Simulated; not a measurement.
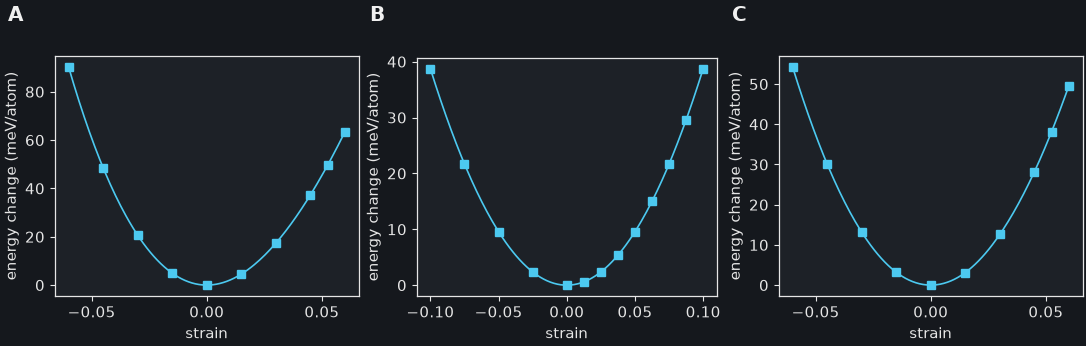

Each panel shows the energy change against strain for one of these solids: BN, F-43m (No. 216), 6.0 Å³/atom, strain pattern [0, 0, 1, 0, 0, 0]; ScAl₃, Pm-3m (No. 221), 17.3 Å³/atom, strain pattern [0, 0, 0, 1, 0, 0]; Si₂Mo, I4/mmm (No. 139), 13.6 Å³/atom, strain pattern [0, 0, 1, 0, 0, 0].

Method: homogeneous strain of a crystal along one Voigt pattern with engineering shear, fractional coordinates fixed, by plane-wave density functional theory with PAW datasets, free energies less that of the undisturbed cell, pressure positive in compression; scalar-relativistic. Level: PBE, no spin polarisation.

Which panel belongs to which solid?

Answer. A is Si₂Mo (energy change from 0.00 meV/atom to 90.34 meV/atom); B is ScAl₃ (energy change from 0.00 meV/atom to 38.75 meV/atom); C is BN (energy change from 0.00 meV/atom to 54.31 meV/atom).

Timing: 29 of the runs behind this (PBE single point; inputs of 2 to 4 atoms) took 0.79 to 26 s of wall time each (median 14 s), on one thread of Arm Neoverse V2. The hosts were shared, and the program was a development build.
